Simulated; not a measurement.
Geometry relaxation, with input and output: Al23N24 (part 3 of 3)

The same run, continued: Al23N24 (defect cell, 47 atoms in the cell); DFT PBE, scalar-relativistic, plane waves, PAW, spin-polarised; cutoff 420 eV, 2×2×2 k-mesh, Gaussian smearing of 0.01 eV, collinear spins. The structure derives from a Materials Project entry. It belongs to a series of runs on one base structure; here: Al vacancy (site b), charge +0, atoms relaxed at the host's cell, started again with a moment of 1 μB.

### File populations.tsv, continued
```
14	Al	0_3S	-	0.279739	0.283313
14	Al	1_3P	-	0.662628	0.673676
15	Al	0_3S	-	0.281188	0.281409
15	Al	1_3P	-	0.671399	0.671636
16	Al	0_3S	-	0.281188	0.281409
16	Al	1_3P	-	0.671399	0.671636
17	Al	0_3S	-	0.281188	0.281409
17	Al	1_3P	-	0.671399	0.671636
18	Al	0_3S	-	0.282005	0.282274
18	Al	1_3P	-	0.670931	0.672350
19	Al	0_3S	-	0.279467	0.282700
19	Al	1_3P	-	0.666744	0.673397
20	Al	0_3S	-	0.279467	0.282700
20	Al	1_3P	-	0.666744	0.673397
21	Al	0_3S	-	0.279739	0.283313
21	Al	1_3P	-	0.662628	0.673676
22	Al	0_3S	-	0.279467	0.282700
22	Al	1_3P	-	0.666744	0.673397
23	N	0_2S	-	0.743128	0.725188
23	N	1_2P	-	2.476202	1.863633
24	N	0_2S	-	0.701977	0.702112
24	N	1_2P	-	2.312386	2.307879
25	N	0_2S	-	0.700680	0.700956
25	N	1_2P	-	2.316704	2.312902
26	N	0_2S	-	0.700680	0.700956
26	N	1_2P	-	2.316704	2.312902
27	N	0_2S	-	0.702243	0.701774
27	N	1_2P	-	2.317979	2.302247
28	N	0_2S	-	0.700825	0.700791
28	N	1_2P	-	2.321649	2.308358
29	N	0_2S	-	0.700680	0.700956
29	N	1_2P	-	2.316704	2.312902
30	N	0_2S	-	0.702243	0.701774
30	N	1_2P	-	2.317979	2.302247
31	N	0_2S	-	0.700825	0.700791
31	N	1_2P	-	2.321649	2.308358
32	N	0_2S	-	0.702243	0.701774
32	N	1_2P	-	2.317979	2.302247
33	N	0_2S	-	0.700825	0.700791
33	N	1_2P	-	2.321649	2.308358
34	N	0_2S	-	0.701572	0.702043
34	N	1_2P	-	2.324100	2.301735
35	N	0_2S	-	0.744462	0.724767
35	N	1_2P	-	2.482357	1.845481
36	N	0_2S	-	0.708468	0.704685
36	N	1_2P	-	2.339560	2.256092
37	N	0_2S	-	0.708468	0.704685
37	N	1_2P	-	2.339560	2.256092
38	N	0_2S	-	0.744462	0.724767
38	N	1_2P	-	2.482357	1.845481
39	N	0_2S	-	0.700696	0.700848
39	N	1_2P	-	2.318861	2.313000
40	N	0_2S	-	0.700696	0.700848
40	N	1_2P	-	2.318861	2.313000
41	N	0_2S	-	0.700696	0.700848
41	N	1_2P	-	2.318861	2.313000
42	N	0_2S	-	0.708468	0.704685
42	N	1_2P	-	2.339560	2.256092
43	N	0_2S	-	0.704747	0.702832
43	N	1_2P	-	2.326348	2.285014
44	N	0_2S	-	0.704747	0.702832
44	N	1_2P	-	2.326348	2.285014
45	N	0_2S	-	0.744462	0.724767
45	N	1_2P	-	2.482357	1.845481
46	N	0_2S	-	0.704747	0.702832
46	N	1_2P	-	2.326348	2.285014
```

### Trajectory as extended XYZ (Å, eV, eV/Å), 2 frames, from step=1 to step=2
```
47
Lattice="3.1302 -5.4217 5.0180 3.1302 5.4217 5.0180 -6.2604 0.0000 5.0180" Properties=species:S:1:pos:R:3:forces:R:3 step=1 energy=-21635.49732
Al    0.0000   -1.8072   12.5217    0.0000   0.0000  -0.0026
Al   -1.5485    0.9239    7.5443    0.0100   0.0045   0.0108
Al    3.1395   -1.8318    7.5443   -0.0011  -0.0109   0.0108
Al   -4.6878    0.8944    7.5175    0.0080  -0.0037  -0.0002
Al    1.5514    0.9289    7.5365   -0.0072  -0.0008   0.0095
Al    1.5392    0.9078   12.5624   -0.0089   0.0064   0.0108
Al    0.0042    3.6255    7.5175   -0.0007   0.0088  -0.0002
Al   -3.1453   -1.8317    7.5365    0.0043  -0.0059   0.0095
Al   -1.5768    0.9017   12.5355   -0.0072  -0.0050  -0.0002
Al    1.5939   -4.5189    7.5365    0.0030   0.0067   0.0095
Al    3.1302    3.6145    7.5233    0.0000   0.0000  -0.0209
Al   -1.5924   -0.8962   10.0216   -0.0088   0.0040  -0.0028
Al    4.7019   -0.8975   10.0270    0.0107  -0.0033  -0.0029
Al   -3.1387    1.8099   10.0270   -0.0025   0.0109  -0.0029
Al    1.5851   -0.8836   10.0216    0.0079   0.0056  -0.0028
Al    0.0026    1.8066    5.0184   -0.0037   0.0001   0.0016
Al   -0.0007    1.8098   10.0364    0.0018  -0.0033   0.0016
Al   -3.1320   -3.6163   10.0364    0.0019   0.0032   0.0016
Al   -1.5631    4.5094   10.0270   -0.0082  -0.0076  -0.0029
Al    1.5536   -0.9082    5.0041    0.0047   0.0068   0.0054
Al    3.1320    1.8194   10.0222    0.0035  -0.0074   0.0054
Al    0.0073   -3.6418   10.0216    0.0009  -0.0096  -0.0028
Al   -1.5554   -0.9113    5.0041   -0.0082   0.0007   0.0054
N     0.0000   -1.8072    9.6471    0.0000   0.0000   0.0058
N    -3.1302    3.6145    9.4248    0.0000   0.0000   0.0065
N    -1.5678    0.9111    9.4470   -0.0076   0.0016  -0.0013
N     3.1380   -1.8087    9.4470    0.0051   0.0058  -0.0013
N     1.5619    0.9042    4.4082    0.0040   0.0027   0.0036
N     1.5604    0.9174    9.4328    0.0063  -0.0044   0.0019
N    -1.5703   -4.5241    9.4470    0.0024  -0.0073  -0.0013
N     0.0011    3.6114    9.4262   -0.0044   0.0021   0.0036
N    -3.1398   -1.8182    9.4328    0.0006   0.0077   0.0019
N     4.6974    0.9061    9.4262    0.0004  -0.0048   0.0036
N    -1.5508    0.9008    4.4147   -0.0069  -0.0033   0.0019
N     0.0000   -1.8072    4.4174    0.0000   0.0000  -0.0022
N    -1.7313   -0.8087    6.8737   -0.0041   0.0028  -0.0072
N    -1.5712   -0.9033   11.9498    0.0094  -0.0009  -0.0088
N    -3.1274    1.8018    6.9318   -0.0039   0.0086  -0.0088
N     1.7304   -0.8071    6.8737    0.0045   0.0021  -0.0072
N     3.1411   -3.6201    6.9281    0.0055  -0.0043  -0.0043
N    -0.0005    1.8195    6.9281    0.0010   0.0069  -0.0043
N    -0.0104    1.8006   11.9462   -0.0065  -0.0026  -0.0043
N     1.5684   -0.8984   11.9498   -0.0055  -0.0077  -0.0088
N    -4.7033   -0.9118    6.9237    0.0061   0.0101  -0.0008
N     3.1271    1.8182    6.9237    0.0057  -0.0104  -0.0008
N     0.0010   -3.8058    6.8737   -0.0004  -0.0049  -0.0072
N     1.5761    4.5153    6.9237   -0.0118   0.0002  -0.0008
47
Lattice="3.1302 -5.4217 5.0180 3.1302 5.4217 5.0180 -6.2604 0.0000 5.0180" Properties=species:S:1:pos:R:3:forces:R:3 step=2 energy=-21635.49732
Al    0.0000   -1.8072   12.5217    0.0000   0.0000  -0.0030
Al   -1.5485    0.9239    7.5443    0.0100   0.0050   0.0110
Al    3.1395   -1.8318    7.5443   -0.0007  -0.0112   0.0110
Al   -4.6878    0.8944    7.5175    0.0080  -0.0036  -0.0002
Al    1.5514    0.9289    7.5365   -0.0074  -0.0004   0.0098
Al    1.5392    0.9078   12.5624   -0.0093   0.0062   0.0110
Al    0.0042    3.6255    7.5175   -0.0009   0.0087  -0.0002
Al   -3.1453   -1.8317    7.5365    0.0040  -0.0062   0.0098
Al   -1.5768    0.9017   12.5355   -0.0071  -0.0051  -0.0002
Al    1.5939   -4.5189    7.5365    0.0034   0.0066   0.0098
Al    3.1302    3.6145    7.5233    0.0000   0.0000  -0.0209
Al   -1.5924   -0.8962   10.0216   -0.0071   0.0030  -0.0030
Al    4.7019   -0.8975   10.0270    0.0106  -0.0033  -0.0029
Al   -3.1387    1.8099   10.0270   -0.0025   0.0108  -0.0029
Al    1.5851   -0.8836   10.0216    0.0062   0.0047  -0.0030
Al    0.0026    1.8066    5.0184   -0.0038   0.0001   0.0016
Al   -0.0007    1.8098   10.0364    0.0018  -0.0033   0.0016
Al   -3.1320   -3.6163   10.0364    0.0019   0.0032   0.0016
Al   -1.5631    4.5094   10.0270   -0.0081  -0.0076  -0.0029
Al    1.5536   -0.9082    5.0041    0.0046   0.0067   0.0050
Al    3.1320    1.8194   10.0222    0.0035  -0.0074   0.0050
Al    0.0073   -3.6418   10.0216    0.0010  -0.0077  -0.0030
Al   -1.5554   -0.9113    5.0041   -0.0081   0.0007   0.0050
N     0.0000   -1.8072    9.6471    0.0000   0.0000   0.0061
N    -3.1302    3.6145    9.4248    0.0000   0.0000   0.0065
N    -1.5678    0.9111    9.4470   -0.0076   0.0017  -0.0012
N     3.1380   -1.8087    9.4470    0.0053   0.0057  -0.0012
N     1.5619    0.9042    4.4082    0.0041   0.0028   0.0035
N     1.5604    0.9174    9.4328    0.0063  -0.0043   0.0019
N    -1.5703   -4.5241    9.4470    0.0023  -0.0074  -0.0012
N     0.0011    3.6114    9.4262   -0.0045   0.0021   0.0035
N    -3.1398   -1.8182    9.4328    0.0006   0.0076   0.0019
N     4.6974    0.9061    9.4262    0.0004  -0.0049   0.0035
N    -1.5508    0.9008    4.4147   -0.0069  -0.0033   0.0019
N     0.0000   -1.8072    4.4174    0.0000   0.0000  -0.0024
N    -1.7313   -0.8087    6.8737   -0.0042   0.0029  -0.0072
N    -1.5712   -0.9033   11.9498    0.0094  -0.0008  -0.0086
N    -3.1274    1.8018    6.9318   -0.0040   0.0086  -0.0086
N     1.7304   -0.8071    6.8737    0.0046   0.0022  -0.0072
N     3.1411   -3.6201    6.9281    0.0057  -0.0044  -0.0042
N    -0.0005    1.8195    6.9281    0.0010   0.0071  -0.0042
N    -0.0104    1.8006   11.9462   -0.0067  -0.0027  -0.0042
N     1.5684   -0.8984   11.9498   -0.0054  -0.0077  -0.0086
N    -4.7033   -0.9118    6.9237    0.0060   0.0101  -0.0008
N     3.1271    1.8182    6.9237    0.0057  -0.0103  -0.0008
N     0.0010   -3.8058    6.8737   -0.0004  -0.0051  -0.0072
N     1.5761    4.5153    6.9237   -0.0118   0.0002  -0.0008
```

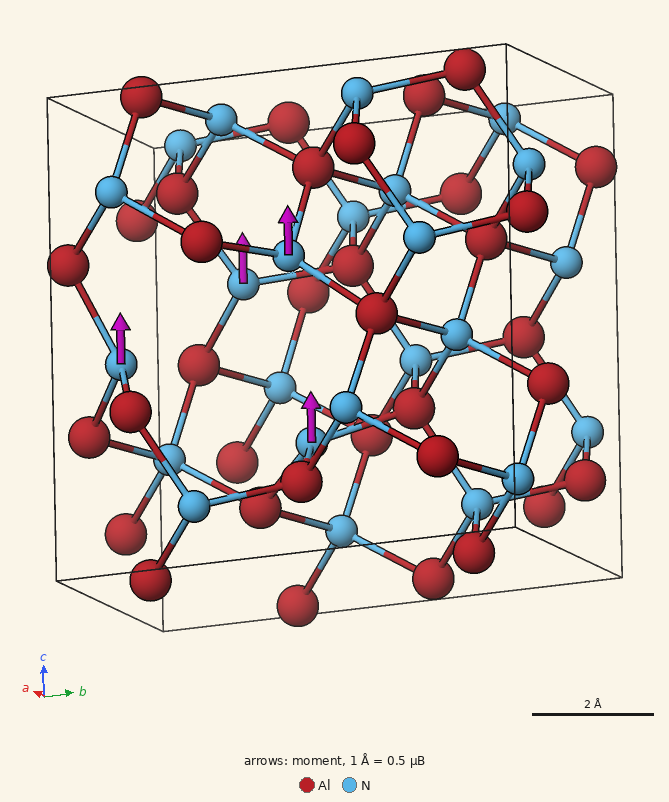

Fig. 1: Magnetic moments of the sites as pink arrows (ball-and-stick view of the cell of the calculation, seen at an oblique angle); small moments hardly show. The run is collinear, so the axis drawn is arbitrary. Site moments: N36, N39, N46 (0.44 μB); N24 (0.42 μB); N37, N38, N43 (0.07 μB). They are counted near the atoms and needn't add up to the moment of the cell. Atoms are counted from 1 in the order of the input.

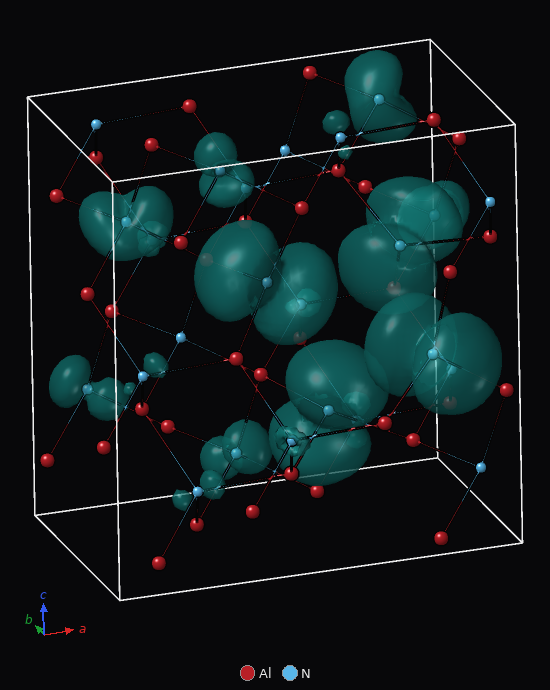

Fig. 2: Isosurfaces of the spin density (up minus down) at +0.015 (teal) and −0.015 e/Å³ (pink), seen slightly off an axis. Sticks mark near contacts. The outline is the calculation cell. The cell of the calculation (47 atoms) carries 3.0 μB net. Only one sign reaches the isovalue. The plotted fields are those of the smooth pseudo-waves, so they aren't physical inside the PAW spheres.

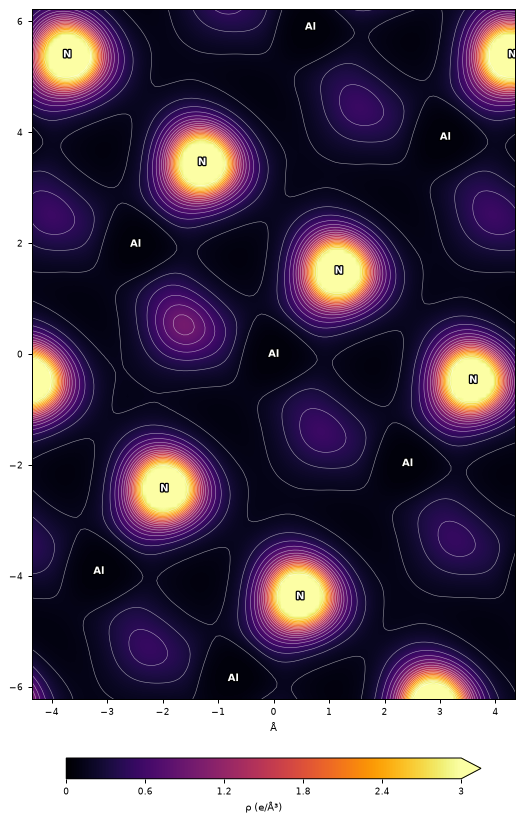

Fig. 3: Valence pseudo-density on the (011̄) plane of the calculation cell. Atoms in the plane: Al and N. Al–N (1.90 Å): the density is about 0.68 e/Å³ at the midpoint. Al–N (1.90 Å): ρ at the midpoint is about 0.67 e/Å³. Away from the nuclei the density in this plane falls to 0.08 e/Å³ at its lowest.

Run time: a run of the PBE relaxation behind this (47 atoms in its input) took 27 s (wall time) on 4 threads of Arm Neoverse V2, with a peak memory of 1.6 GiB. The command was `dft run input.yaml --threads 4 --pin off --max-ram 6144MiB --backend cpu --events-out ev --progress --plain --runs-dir out`. The machine was shared, so the time is rough. The program was a development build.
